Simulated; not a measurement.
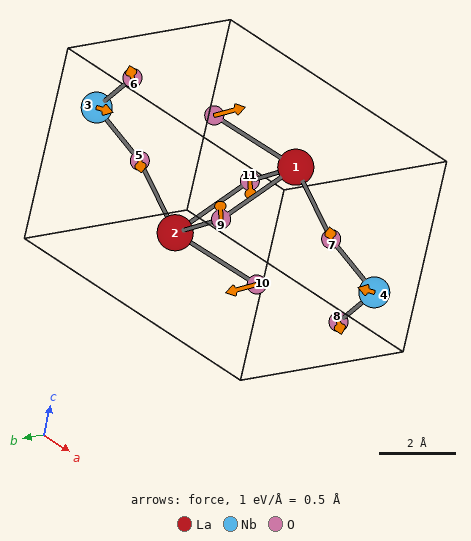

Starting geometry of a crystal of LaNbO₄ (built on the LaNbO4-type type) with the computed forces as orange arrows. The picture is a ball-and-stick view of the cell of the calculation, seen from a free direction.

The calculation used DFT PBE, scalar-relativistic, plane waves, PAW. Settings: plane-wave cutoff 420 eV; k-point mesh 6 × 6 × 6; occupations gaussian; smearing width 0.05 eV; no spin polarisation; cell and atoms relaxed; force threshold 0.01 eV/Å; at most 60 steps.

What follows when this structure is relaxed?

It isn't relaxed: the largest force vector, on O atoms, is 1.92 eV/Å. The final displacements have little in common with the starting forces (cosine between the two patterns 0.28). Over 17 accepted moves (24 points after the start) the energy falls by 0.430 eV per cell of the calculation. The largest force component goes from 1.5 to 0.00018 eV/Å. Pressure: 4.89 GPa at the start and 0.00 GPa at the end. The line search rejected the trial steps at points 1, 19 of the run, counted from 0. At 5 points the geometry stayed and the basis and grid were re-selected for the new cell (energy shift of 25.9 meV per cell of the calculation at most each time). The largest moves relative to the cell, 0.25 Å, are those of O atoms. By element the largest moves are O 0.25 Å, Nb 0.24 Å, La 0.06 Å. Cell: a = b 6.853 → 7.014 Å (+2.4 %), c 5.219 → 5.430 Å (+4.1 %), α 110.6° → 112.8°, β 110.6° → 112.8°, γ 115.0° → 113.6°. Volume +3.2 %. Near-neighbour distances that change, for instance: La–O 2.641 → 2.529 Å, La–O 2.487 → 2.530 Å, Nb–O 1.849 → 1.875 Å, La–O 2.502 → 2.521 Å. Bond angles that change, for instance: O–Nb–O 98.7° → 115.6°, O–Nb–O 131.0° → 115.8°, La–O–Nb 118.6° → 129.8°. The space group (tolerance 0.01 Å) goes from C2/c (No. 15) to I4_1/a (No. 88).

Cost: the PBE cell relaxation behind this (12 atoms in its input) took 5.9 min (wall time) on 4 threads of Arm Neoverse V1, with a peak memory of 0.97 GiB. Command: `dft run input.yaml --threads 4 --pin off --max-ram 8192MiB --backend cpu --events-out ev --progress --plain --runs-dir out`. The host was shared with other jobs. The program was a development build.
